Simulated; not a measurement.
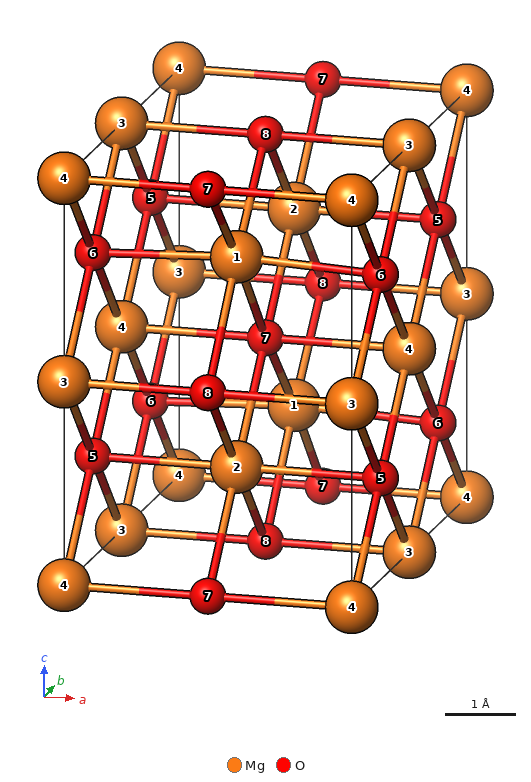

Fig. 1: The structure (ball-and-stick view of the cell 2 times as large as that of the calculation, set on its symmetry axes, seen slightly off an axis; atoms are numbered from 1 in the order of the input). An atom can appear more than once, as a periodic image. Near neighbours in the periodic cell (some may lie outside the picture): Mg has 6 O at 2.07 to 2.21 Å; O has 6 Mg at 2.07 to 2.21 Å.

**Run report: MgO, single-point calculation**

The run: single-point calculation of MgO (Amm2, 8 atoms in the cell). Method and program: DFT PBEsol, scalar-relativistic, plane waves, PAW, no spin polarisation.

The structure derives from an entry of the Crystallography Open Database. It belongs to a series of runs on one base structure; here: atom 1 (Mg) moved +0.100 A along Cartesian [1 1 0]. Figures and captions count atoms from 1; the log counts them from 0 in places.

## The input
```yaml
crystal:
  lattice:
    - [4.2703, 0.0, 0.0]
    - [0.0, -4.2703, 0.0]
    - [0.0, 0.0, -4.2703]
  atoms:
    - { symbol: Mg, position: [0.0165587144, 0.4834412856, 0.5] }
    - { symbol: Mg, position: [0.5, 0.0, 0.5] }
    - { symbol: Mg, position: [0.5, 0.5, 0.0] }
    - { symbol: Mg, position: [0.0, 0.0, 0.0] }
    - { symbol: O, position: [0.5, 0.0, 0.0] }
    - { symbol: O, position: [0.0, 0.5, 0.0] }
    - { symbol: O, position: [0.0, 0.0, 0.5] }
    - { symbol: O, position: [0.5, 0.5, 0.5] }
basis:
  ecutwfc: 420
kpoints:
  mp_grid: { grid: [6, 6, 6] }
hamiltonian:
  xc: pbesol
scf:
  occupations: { method: gaussian, width: 0.05 }
output:
  forces: true
  stress: true
  eigenvalues: true
  write_density: true
  write_potential: true
  elf: true
  volumetric_format: npy
```

Hardware: 2 threads of Intel Xeon @ 2.90GHz (Ice Lake), 192 GiB of memory available, shared host.

Run as:
```bash
dft run input.yaml --threads 2 --pin off --max-ram 5120MiB --backend cpu --events-out ev --progress --plain --runs-dir out
```

## The program's output
```
Engine: dft, x86_64-unknown-linux-gnu
Pseudopotentials: kind: paw
Pseudopotential: Mg, paw, valence charge 10, recommended cutoff 420 eV (normal), Mg.paw
Pseudopotential: O, paw, valence charge 6, recommended cutoff 420 eV (normal), O.paw
Functional definition: PBEsol
  exchange = pbesol_x
  correlation = pbesol_c
Crystal: 8 atoms, lattice volume = 77.871 Å³
Basis set: ecut = 420 eV, 1503 PW (Γ), exchange–correlation on 60×60×60 points (8 copies of the dense FFT grid, shifted against one another)
Bands: 40, of which v1, the nominal top of the filled ones, is band 32 counted from 1 (31 counted from 0)
Symmetry: 4 space group operations
Space group: Amm2 (ITA 38), of the structure as read, at distance tolerance 4.3e-5 Å
k-points: 52 of 216 (time reversal used)
Non-local potential: Mg, projectors of the file, l = 0: 3, l = 1: 2, l = 2: 1
Non-local potential: O, projectors of the file, l = 0: 2, l = 1: 2, l = 2: 1
PAW form: soft (Blöchl's): semilocal exchange-correlation on the pseudo side does not see the compensation charge
PAW frozen core: Mg, regenerated for the run's functional, and the local potential with it (the file was generated under x = pbe(κ = 0.804, μ = 0.2195149727645171), c = pbe(β = 0.06672455060314922))
PAW frozen core: O, regenerated for the run's functional, and the local potential with it (the file was generated under x = pbe(κ = 0.804, μ = 0.2195149727645171), c = pbe(β = 0.06672455060314922))
PAW one-centre angular grid: Mg, 110 points (default); XC on 64 Gauss nodes
PAW one-centre angular grid: O, 110 points (default); XC on 64 Gauss nodes
Initial density: superposition of atomic densities (neutral atoms: chi_scale 0, normalization atom), corrected by the library's trained network
Initial wavefunctions: pseudopotential atomic-orbital guess
Functional: x = pbesol(κ = 0.804, μ = 0.12345679012345678), c = pbesol(β = 0.046)
SCF iter   1: F=—  HF=-9903.425839 eV  |F-HF|=—  |Δ(HF+E_count)|=         —  Δρ=1.41e-2  dr2=1.24e-1  ethr=1.77e-3  ⟨swp⟩=5.9  Hψ=8586  notcnv=0  defer=10
preconditioner: auto → Resta (q_TF=auto, 2.641 Å⁻¹)  ε∞=3.4  [insulator: Δε(μ)=4.122 eV  Ē_g=15.281 eV  σ=0.050 eV  W_gap=1.00  n_scr=26 (ndim 8)  ℏωp=23.8 eV  f_vac=0.000  D(μ)=0.00/eV (n_scr^D=0)  ε∞_Penn≈3.4]
SCF iter   2: F=—  HF=-9903.392407 eV  |F-HF|=—  |Δ(HF+E_count)|=   3.34e-2  Δρ=4.54e-3  dr2=1.58e-2  ethr=1.95e-4  ⟨swp⟩=2.1  Hψ=3027  notcnv=0  defer=150
SCF iter   3: F=—  HF=-9903.388402 eV  |F-HF|=—  |Δ(HF+E_count)|=   4.00e-3  Δρ=9.31e-4  dr2=3.91e-4  ethr=2.47e-5  ⟨swp⟩=2.0  Hψ=2732  notcnv=0  defer=150
SCF iter   4: F=—  HF=-9903.388383 eV  |F-HF|=—  |Δ(HF+E_count)|=   1.91e-5  Δρ=1.43e-4  dr2=1.05e-5  ethr=6.11e-7  ⟨swp⟩=2.1  Hψ=2915  notcnv=0  defer=150
SCF iter   5: F=—  HF=-9903.387248 eV  |F-HF|=—  |Δ(HF+E_count)|=   1.14e-3  Δρ=4.29e-5  dr2=7.51e-7  ethr=1.64e-8  ⟨swp⟩=2.0  Hψ=3594  notcnv=0  defer=150
SCF iter   6: F=-9903.387248 eV  HF=-9903.387248 eV  |F-HF|=7.01e-8  |Δ(HF+E_count)|=   4.55e-7  Δρ=1.21e-5  dr2=7.89e-8  ethr=1.56e-10  ⟨swp⟩=12.3  Hψ=14704  notcnv=0
SCF 1 converged in 6 iterations: F = -9903.387248 eV  dr2 = 7.89e-8
  greatest PAW one-centre occupation: 1.000 electrons in one spin orbital (limit 2), on the Mg atom at site 0 (counted from 0), in its partial waves of l = 0
SCF converged after 6 iterations
Free energy (F): -9903.387248 eV
Harris-Foulkes:  -9903.387248 eV  (|F-HF|=7.01e-8)
Internal energy: -9903.387248 eV  (E = F + TS)
E sigma→0 (E₀):  -9903.387248 eV
Fermi energy:    9.635425 eV
--- Per-component energies (eV) ---
  E_band       = -1202.310717
  E_kinetic    = 1015.328501
  E_local      = -6511.419692  (includes V_loc(G=0)·N_el)
  E_nonlocal   = 574.725043
  E_hartree    = 2249.344375
  E_xc         = -414.089857
  E_vxc        = -533.476718  (∫ρ·V_xc dr)
  E_paw        = -1732.622340  (= ΣΔE_a)
  E_vpaw       = -246.147918  (= ΣTr[D̂ρ^β])
  E_aug_tail   = 0.009781  (compensation charges beyond the density's cutoff)
  E_ewald      = -5085.039659
  E_core_change = 0.376601  (= ΣΔE_core)
  E_smearing   = -0.000000  (= −TS)
  E_closure    = -0.000000  (closes the sum)
  Σ components = -9903.387248   (vs F -9903.387248, Δ=0.00e0)
--- Forces (eV/Å), atoms counted from 1 ---
  atom   1  Mg    -0.59946626    -0.59946626     0.00000000
  atom   2  Mg     0.16738309     0.16738309     0.00000000
  atom   3  Mg     0.16495626    -0.04800886     0.00000000
  atom   4  Mg    -0.04800886     0.16495626     0.00000000
  atom   5  O     -0.01868941    -0.01868941     0.00000000
  atom   6  O      0.10295080     0.10295080     0.00000000
  atom   7  O      0.10063297     0.13023243     0.00000000
  atom   8  O      0.13023243     0.10063297     0.00000000
  max |Σ_I F_I| component: 8.99e-6 eV/Å
--- Stress (GPa, compression-positive) ---
       -5.387658       0.009050       0.000000
        0.009050      -5.387658       0.000000
        0.000000       0.000000      -5.733663
  P = ⅓ Tr σ = -5.5030 GPa (-55.030 kbar)
--- Band table (eV; the first three rows and the last of 52) ---
  k-point 0: bands = ["-64.4884", "-64.4804", "-64.4777", "-64.4656", "-31.4701", "-31.4694", "-31.4683", "-31.4341", "-31.4334", "-31.4314", "-31.4280", "-31.4258", "-31.4248", "-31.4025", "-31.4016", "-31.4013", "-9.4773", "-8.0264", "-8.0246", "-8.0160", "3.5619", "3.5626", "3.5672", "6.2037", "6.2053", "6.2069", "6.2121", "6.2125", "6.2134", "7.5080", "7.5110", "7.5121", "11.7587", "16.4092", "16.4202", "16.4269", "16.9343", "16.9463", "16.9503", "20.0509"]
  k-point 1: bands = ["-64.4879", "-64.4808", "-64.4777", "-64.4657", "-31.4675", "-31.4657", "-31.4657", "-31.4357", "-31.4345", "-31.4321", "-31.4286", "-31.4253", "-31.4243", "-31.4059", "-31.4040", "-31.4028", "-9.3819", "-8.1208", "-8.0120", "-8.0039", "3.6907", "3.6978", "3.7120", "5.9538", "5.9593", "6.0972", "6.1069", "6.2813", "6.2849", "6.9782", "7.4030", "7.4075", "12.3727", "16.6420", "16.7929", "16.8177", "16.8758", "17.3429", "17.3573", "19.9168"]
  k-point 2: bands = ["-64.4866", "-64.4817", "-64.4777", "-64.4660", "-31.4606", "-31.4588", "-31.4555", "-31.4417", "-31.4402", "-31.4331", "-31.4313", "-31.4227", "-31.4214", "-31.4154", "-31.4082", "-31.4068", "-9.1191", "-8.3898", "-7.9829", "-7.9751", "4.0700", "4.0768", "4.1657", "5.3458", "5.3514", "5.8891", "5.8985", "5.9360", "6.4912", "6.4952", "7.1350", "7.1395", "13.6710", "16.2784", "17.3051", "17.7253", "17.7474", "18.3481", "18.3639", "19.4932"]
  k-point 51: bands = ["-64.4854", "-64.4801", "-64.4801", "-64.4665", "-31.4829", "-31.4809", "-31.4791", "-31.4772", "-31.4169", "-31.4166", "-31.4161", "-31.4137", "-31.4132", "-31.4054", "-31.4039", "-31.4030", "-8.2410", "-8.2404", "-8.2387", "-8.2279", "3.0128", "3.0168", "3.0194", "3.0313", "6.8867", "6.8926", "6.8931", "6.8932", "6.8991", "6.9007", "6.9032", "6.9078", "14.9997", "15.0097", "15.0116", "15.0164", "19.5233", "19.5509", "19.5515", "19.5542"]
```

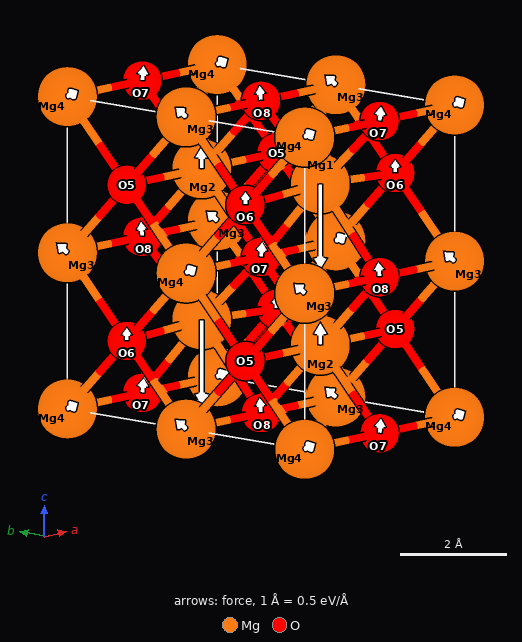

Fig. 2: Forces on the atoms as white arrows (ball-and-stick view of the cell 2 times as large as that of the calculation, set on its symmetry axes, seen at an oblique angle; atoms are numbered from 1 in the order of the input); the smallest are left out. The largest act on Mg1 (0.85 eV/Å). The geometry is not a stationary point of this energy.

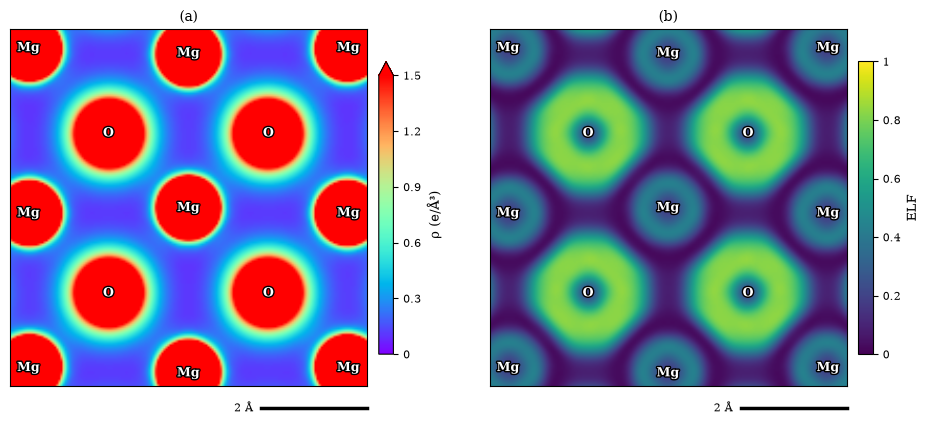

Fig. 3: (a) valence pseudo-density; (b) ELF on the (100) plane of the conventional cell. Atoms in the plane: Mg and O. Mg–O (2.07 Å): the density is about 0.38 e/Å³ at the midpoint; the ELF is about 0.35 at the midpoint. Mg–O (2.14 Å): ρ at the midpoint is about 0.32 e/Å³; the ELF is about 0.35 at the midpoint. Mg–O (2.21 Å): ρ at the midpoint is about 0.27 e/Å³; the ELF is about 0.35 at the midpoint (a largely ionic contact). Away from the nuclei the density in this plane falls to 0.1 e/Å³ at its lowest. In a PAW calculation such maps are meaningful between the atoms, not at the nuclei.

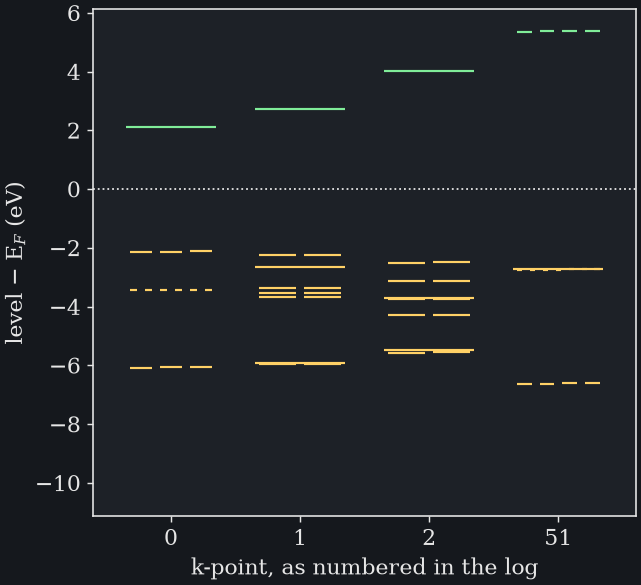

Fig. 4: Kohn–Sham levels near the Fermi level (dotted) at the few k-points that the log prints; levels within 0.02 eV of each other stand side by side. Among these points the highest filled and lowest empty levels are 4.25 eV apart, which is the gap on the mesh.

## Results in brief

| quantity | value |
| --- | --- |
| outcome | converged |
| space group (tolerance 0.01 Å) | Amm2 (38) |
| electrons treated | 64 |
| free energy | −9903.3872 eV |
| Fermi energy | 9.635 eV |
| gap on the k-point mesh | 4.25 eV |
| pressure | −5.50 GPa |
| largest force (length of the vector) | 0.848 eV/Å |
| wall time | 12 s (CPU time 23 s) |
| peak memory | 0.45 GiB |

## Remarks

The cell is under a tension of 5.5 GPa at this level, so it is not at its volume of zero pressure.
